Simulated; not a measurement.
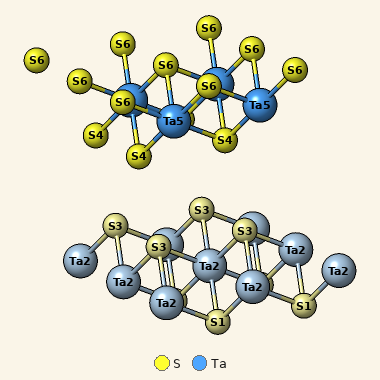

The system is a bilayer of two TaS₂ sheets (1T type) (6 atoms in the cell); the picture shows the structure at the first grid point; the lower layer is drawn fainter. 
- The upper layer of a bilayer is slid over the lower one; relaxed at each slide: nothing; the origin of the map has S4 above S3; the distance between the facing planes is held at 3.79 Å.
- Places are given modulo a cell vector. The map is drawn in real space over the plane of the slide.
- The scan uses a 6 × 6 grid; 10 points were computed and 26 follow by symmetry.
- Energies: mJ/m², counted from the lowest grid point.
- At a held distance the lowest stacking need not be the one that binds best once the distance relaxes.
- The calculation used DFT PBE+D3(BJ), scalar-relativistic, plane waves, PAW. Settings: cutoff 420 eV, k-mesh 12×12×1, gaussian smearing 0.1 eV, no spin polarisation.

Its coordinates:

```yaml
crystal:
  lattice:
    - [3.34353, 0.00000, 0.00000]
    - [-1.67177, 2.89559, 0.00000]
    - [0.00000, 0.00000, 23.67024]
  atoms:
    - { symbol: S, position: [0.66668, 0.33334, 0.19011] }
    - { symbol: Ta, position: [0.00000, 0.00000, 0.25528] }
    - { symbol: S, position: [0.33334, 0.66667, 0.32045] }
    - { symbol: S, position: [0.33334, 0.66667, 0.48057] }
    - { symbol: Ta, position: [0.66666, 0.33334, 0.54574] }
    - { symbol: S, position: [0.99999, 0.00001, 0.61090] }
```

Range: slide of the upper layer along the first cell vector from 0.000 to 0.833; slide of the upper layer along the second cell vector from 0.000 to 0.833.

**What landscape does the calculation give?**

The lowest grid point is at (2/6, 4/6) of the cell vectors. There is a further well near (4/6, 2/6) of the cell vectors (1.4 mJ/m² above the lowest at that grid point). The highest grid point, (0/6, 0/6) of the cell vectors, lies 11.9 mJ/m² above the lowest. On the interpolated surface the easiest way out of the lowest well to the well at (4/6, 2/6) of the cell vectors passes a barrier of about 2.1 mJ/m². Facing atoms of the upper layer at the lowest point: S above S of a deeper plane, the Ta behind them above Ta; at the highest: S above S, the Ta behind them above S.

| second ↓, first → | 0/6 | 1/6 | 2/6 | 3/6 | 4/6 | 5/6 |
| --- | --- | --- | --- | --- | --- | --- |
| 5/6 | 9.5 | 5.6 | 1.5 | 1.5 | 5.6 | 9.5 |
| 4/6 | 4.5 | 1.5 | 0.0 | 1.5 | 4.5 | 6.1 |
| 3/6 | 2.0 | 1.5 | 1.5 | 2.0 | 2.4 | 2.4 |
| 2/6 | 4.5 | 5.6 | 4.5 | 2.4 | 1.4 | 2.4 |
| 1/6 | 9.5 | 9.5 | 6.1 | 2.4 | 2.4 | 6.1 |
| 0/6 | 11.9 | 9.5 | 4.5 | 2.0 | 4.5 | 9.5 |

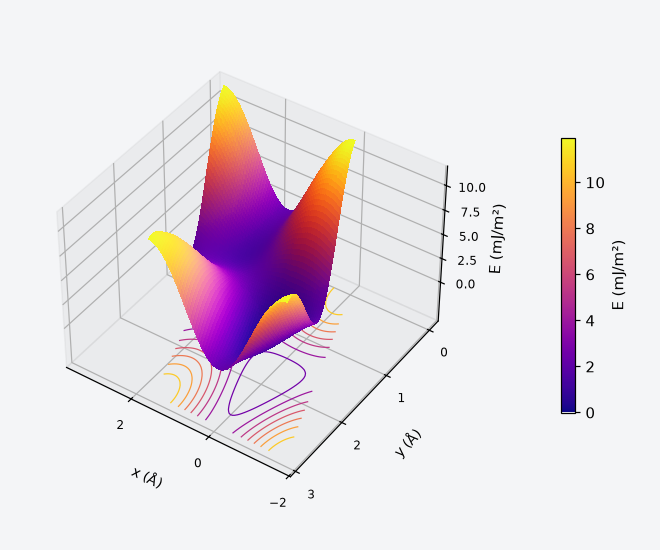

Drawn: a relief with its contours projected below. Between grid points the surface is interpolated.

The whole map (10 points run) took 8.4 min on 1 thread of Arm Neoverse N1 (shared host).
